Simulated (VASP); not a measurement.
Input of the run:

INCAR:
```
SYSTEM = CdTe
ALGO = Normal ; EDIFF = 1E-6
ENCUT = 600 ; GGA = PE
ISIF = 2 ; ISMEAR = 0
KPAR = 2 ; LASPH = .True.
LCHARG = .False. ; LREAL = .False.
LWAVE = .False. ; NBANDS = 16
NELM = 120 ; PREC = Accurate
SIGMA = 0.02
```

KPOINTS:
```
k-points
0
Gamma
  10 10 10
  0 0 0
```

POSCAR:
```
CdTe                                    
1.0
    0.0000000000      3.2801677657      3.2801677657
    3.2801677657      0.0000000000      3.2801677657
    3.2801677657      3.2801677657      0.0000000000
  Cd              Te            
     1     1
Direct
     0.0000000000000000    0.0000000000000000    0.0000000000000000
     0.7500000000000000    0.7500000000000000    0.7500000000000000
```

KPOINTS_OPT:
```
path GXWKGLUWLK,UX
15
line-mode
reciprocal
 0.0000000000  0.0000000000  0.0000000000  G
 0.5000000000  0.0000000000  0.5000000000  X

 0.5000000000  0.0000000000  0.5000000000  X
 0.5000000000  0.2500000000  0.7500000000  W

 0.5000000000  0.2500000000  0.7500000000  W
 0.3750000000  0.3750000000  0.7500000000  K

 0.3750000000  0.3750000000  0.7500000000  K
 0.0000000000  0.0000000000  0.0000000000  G

 0.0000000000  0.0000000000  0.0000000000  G
 0.5000000000  0.5000000000  0.5000000000  L

 0.5000000000  0.5000000000  0.5000000000  L
 0.6250000000  0.2500000000  0.6250000000  U

 0.6250000000  0.2500000000  0.6250000000  U
 0.5000000000  0.2500000000  0.7500000000  W

 0.5000000000  0.2500000000  0.7500000000  W
 0.5000000000  0.5000000000  0.5000000000  L

 0.5000000000  0.5000000000  0.5000000000  L
 0.3750000000  0.3750000000  0.7500000000  K

 0.6250000000  0.2500000000  0.6250000000  U
 0.5000000000  0.0000000000  0.5000000000  X
```

System: zincblende CdTe, space group F-43m (No. 216), 2 atoms in the primitive cell.

Level of theory: PBE, VASP PAW PBE potentials, release 64 (Cd, Te), no spin polarisation, no spin-orbit coupling, 10×10×10 k mesh, 600 eV cutoff; code VASP 6.6.1.

What will the band structure and density of states look like? The path is Γ–X–W–K–Γ–L–U–W–L–K|U–X.

The bands leave a gap. The gap along this path is 0.66 eV and direct: both edges lie at Γ. Three bands meet at the valence-band top at Γ: it is triply degenerate (spin aside). The top valence band spans 2.0 eV and the lowest conduction band 3.5 eV. The direct gaps are 6.17 eV at W, 4.36 eV at U and 0.66 eV at Γ.

Spin-orbit coupling is left out, which matters for Te. LDA, GGA and most meta-GGA functionals understate gaps. The cell was derived from a database entry in an earlier step, so it needn't be the measured one.

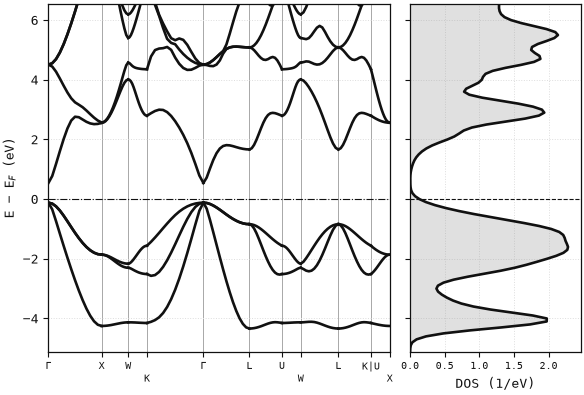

Band structure and density of states. Energies are counted from the Fermi level. The DOS curve is built from the levels of the k mesh with Gaussians 0.55 eV wide, which also blur the band edges; ripples of that width can come from the mesh.

Time and hardware: the PBE band structure behind this (2 atoms in its input) took 75 s of wall time on 2 MPI ranks of Intel Xeon Platinum 8488C (Sapphire Rapids). Launch command: `mpirun -np 2 vasp_std > vasp.out`. The host was shared, so the time is rough.
